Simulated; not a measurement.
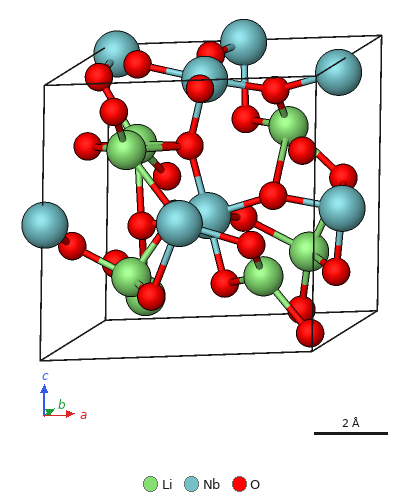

Starting frame of a dynamics run of LiNbO3 with a Li vacancy (39 atoms in the cell, charge -1). It starts from the last geometry of an earlier run, with fresh velocities. A ball-and-stick model of the simulation cell, seen slightly off an axis. Bonds to atoms that aren't drawn are left out.

These are results of DFT PBEsol, scalar-relativistic, plane waves, PAW, not measurements.

The input:
```yaml
accuracy: low
crystal:
  lattice:
    - [-5.202813, -3.003845, 4.669129]
    - [5.202813, -3.003845, 4.669129]
    - [0.0, 6.007691, 4.669129]
  atoms:
    - { symbol: Li, position: [0.26295593, 0.26328561, 0.2515176] }
    - { symbol: Li, position: [0.7147589, 0.76049847, 0.7105336] }
    - { symbol: Nb, position: [0.02500706, -0.01426517, -0.03682876] }
    - { symbol: Nb, position: [0.47997985, 0.52122117, 0.42924352] }
    - { symbol: O, position: [0.55183117, 0.4975787, 0.18376726] }
    - { symbol: O, position: [0.22218021, 0.58275827, 0.39202468] }
    - { symbol: O, position: [0.41875004, 0.26944392, 0.47472945] }
    - { symbol: O, position: [0.72618796, 0.49140955, 0.49751423] }
    - { symbol: O, position: [0.41010187, 0.51326458, 0.68647855] }
    - { symbol: O, position: [0.54436158, 0.8002175, 0.37879854] }
    - { symbol: Li, position: [0.77251188, 0.86544384, 0.23742999] }
    - { symbol: Li, position: [0.23441329, 0.27547882, 0.7120459] }
    - { symbol: Nb, position: [0.47103633, 0.47768094, -0.06892818] }
    - { symbol: Nb, position: [-0.00342907, 0.03455005, 0.48282282] }
    - { symbol: O, position: [0.04359747, 0.94552922, 0.20631251] }
    - { symbol: O, position: [0.74878759, 0.06917193, 0.38005178] }
    - { symbol: O, position: [0.9161303, 0.7742973, 0.51424929] }
    - { symbol: O, position: [0.22724905, 0.94195663, 0.51883039] }
    - { symbol: O, position: [0.93099411, 0.07178244, 0.71636246] }
    - { symbol: O, position: [0.04482873, 0.26012876, 0.37202928] }
    - { symbol: Li, position: [0.2062266, 0.72771084, 0.11603111] }
    - { symbol: Nb, position: [0.49566486, 0.01645495, 0.47450219] }
    - { symbol: Nb, position: [-0.03950917, 0.48960103, -0.06229691] }
    - { symbol: O, position: [0.04424049, 0.47718055, 0.70188298] }
    - { symbol: O, position: [0.70726361, 0.5790731, 0.86885193] }
    - { symbol: O, position: [0.9264819, 0.25440513, 0.02664675] }
    - { symbol: O, position: [0.22382449, 0.4752324, -0.00595538] }
    - { symbol: O, position: [0.9383179, 0.59129745, 0.19932095] }
    - { symbol: O, position: [0.01414966, 0.76099027, 0.91259289] }
    - { symbol: Li, position: [0.16785722, 0.72293886, 0.67010773] }
    - { symbol: Li, position: [0.74953426, 0.26130345, 0.23811866] }
    - { symbol: Nb, position: [-0.02970719, 0.53422955, 0.43699868] }
    - { symbol: Nb, position: [0.49206372, -0.01791861, -0.01000369] }
    - { symbol: O, position: [0.50802495, 0.96589824, 0.71352968] }
    - { symbol: O, position: [0.23542972, 0.07043635, 0.8805995] }
    - { symbol: O, position: [0.42520418, 0.75689316, -0.02179645] }
    - { symbol: O, position: [0.72407002, 0.96439248, 0.01367246] }
    - { symbol: O, position: [0.3854887, 0.06178714, 0.20648799] }
    - { symbol: O, position: [0.50812154, 0.25059463, 0.92903004] }
total_charge: -1
basis:
  ecutwfc: 420.0
kpoints:
  mp_grid: { grid: [2, 2, 2] }
hamiltonian:
  xc: pbesol
scf:
  occupations: { method: fermi_dirac, width: 0.05 }
  lower_state_search: "off"
md:
  timestep: 1
  n_steps: 400
  ensemble: nvt_langevin
  temperature: 1170.0
  initial_velocities: maxwell_boltzmann
  seed: 278087
  friction: 0.005
```

Run as
```bash
dft run input.yaml --threads 4 --pin off --max-ram 10240MiB --backend cpu --events-out ev --progress --plain --runs-dir out
```

> What does the trajectory do?

The mean temperature in the second half is 1206 K (standard deviation 130 K). The potential energy still changes at the end, so equilibrium isn't shown. The potential energy in the second half lies on average 41.9 meV per atom above the first frame. In the second half of the run the atoms are, in the root-mean-square, this far from where they began (common drift taken out): Li 0.71 Å, Nb 0.44 Å, O 0.34 Å. Against the typical shortest distance between atoms in the first frame, about 1.8 Å these are large excursions, but over 400 fs one can't yet tell strong vibration from the start of diffusion. 1 of the 39 free atoms end more than three quarters of that spacing from the start.

Along the run (each row but the first and the last is the mean over the interval that it begins):

```json
{"time (fs)": "0.0", "potential energy (meV/atom)": "0.0", "T (K)": "1140"}
{"time (fs)": "50.0", "potential energy (meV/atom)": "-2.8", "T (K)": "1018"}
{"time (fs)": "100.0", "potential energy (meV/atom)": "18.6", "T (K)": "1071"}
{"time (fs)": "150.0", "potential energy (meV/atom)": "35.4", "T (K)": "1081"}
{"time (fs)": "200.0", "potential energy (meV/atom)": "27.7", "T (K)": "1121"}
{"time (fs)": "250.0", "potential energy (meV/atom)": "32.2", "T (K)": "1236"}
{"time (fs)": "300.0", "potential energy (meV/atom)": "52.0", "T (K)": "1315"}
{"time (fs)": "350.0", "potential energy (meV/atom)": "55.7", "T (K)": "1151"}
{"time (fs)": "400.0", "potential energy (meV/atom)": "41.7", "T (K)": "1216"}
```

The paths of the atoms:

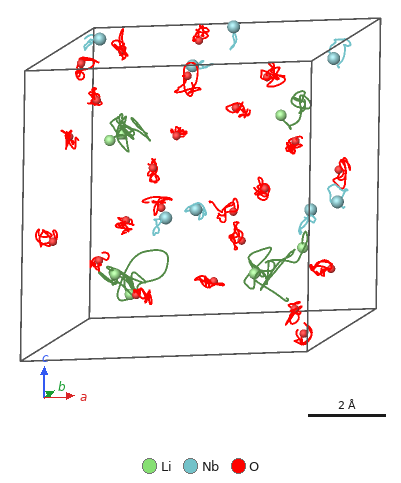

Limits of the set-up: the program's low-accuracy preset was used; the periodic images lie only 7.6 Å apart, so the values are limited by the cell's size; the cell is charged, on a uniform background, and energies carry no finite-size correction.

The run took 16 min on 4 threads of AMD EPYC 9R45 96-Core Processor (Zen 5), on a shared host, peak memory 2.3 GiB.
